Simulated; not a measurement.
```yaml
crystal:
  lattice:
    - [8.61845, 0.00000, 0.00000]
    - [0.00000, 6.93850, 0.00000]
    - [0.00000, 0.00000, 5.26849]
  atoms:
    - { symbol: Cu, position: [0.00000, 0.50000, 0.00000] }
    - { symbol: Cu, position: [0.50000, 0.00000, 0.00000] }
    - { symbol: Cu, position: [0.00000, 0.50000, 0.50000] }
    - { symbol: Cu, position: [0.50000, 0.00000, 0.50000] }
    - { symbol: P, position: [0.00000, 0.24050, 0.25000] }
    - { symbol: P, position: [0.50000, 0.74050, 0.25000] }
    - { symbol: P, position: [0.00000, 0.75950, 0.75000] }
    - { symbol: P, position: [0.50000, 0.25950, 0.75000] }
    - { symbol: Na, position: [0.32730, 0.35880, 0.25000] }
    - { symbol: Na, position: [0.82730, 0.85880, 0.25000] }
    - { symbol: Na, position: [0.17270, 0.14120, 0.75000] }
    - { symbol: Na, position: [0.67270, 0.64120, 0.75000] }
    - { symbol: Na, position: [0.32730, 0.64120, 0.75000] }
    - { symbol: Na, position: [0.82730, 0.14120, 0.75000] }
    - { symbol: Na, position: [0.17270, 0.85880, 0.25000] }
    - { symbol: Na, position: [0.67270, 0.35880, 0.25000] }
```

Space group Cmcm; computed without spin polarisation.

These are results of DFT, PAW plane waves, PBE, not measurements.

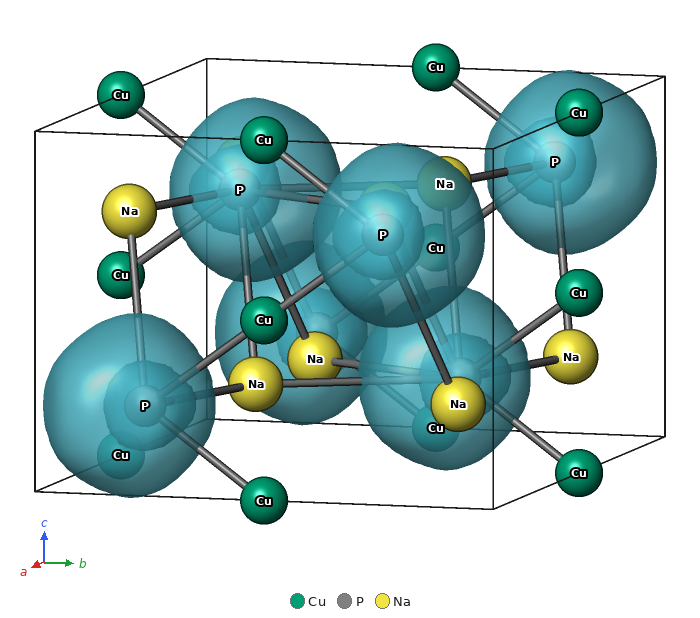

Na₂CuP. Isosurface of the ELF at 0.7 (cyan), seen slightly off an axis. Core shells are left out. Sticks mark near contacts.

Core electrons are frozen (PAW), and the valence fields are smoothed inside the atomic spheres.

Where are the electrons localised?

At this value the surface marks out four regions wrapped around P (the valence shell of each), counted in one cell of 16 atoms. Regions shared between cells count once.

Values along some short contacts:
Cu–P (2.23 Å): the ELF peaks at about 0.80 in the valence shell of P, 0.8 Å from its nucleus, and is about 0.55 at the midpoint. Na–P (2.94 Å): the ELF peaks at about 0.80 in the valence shell of P, 1.0 Å from its nucleus, and is about 0.55 at the midpoint.

What Bader charges does the calculation give?

Electrons move from Na towards P. Bader charges: Cu −0.18, P −1.39 and Na +0.78 e.

Run time: the run behind this (8 atoms in its input) took 67 s of wall time on one thread (processor not recorded). The program was a development build.
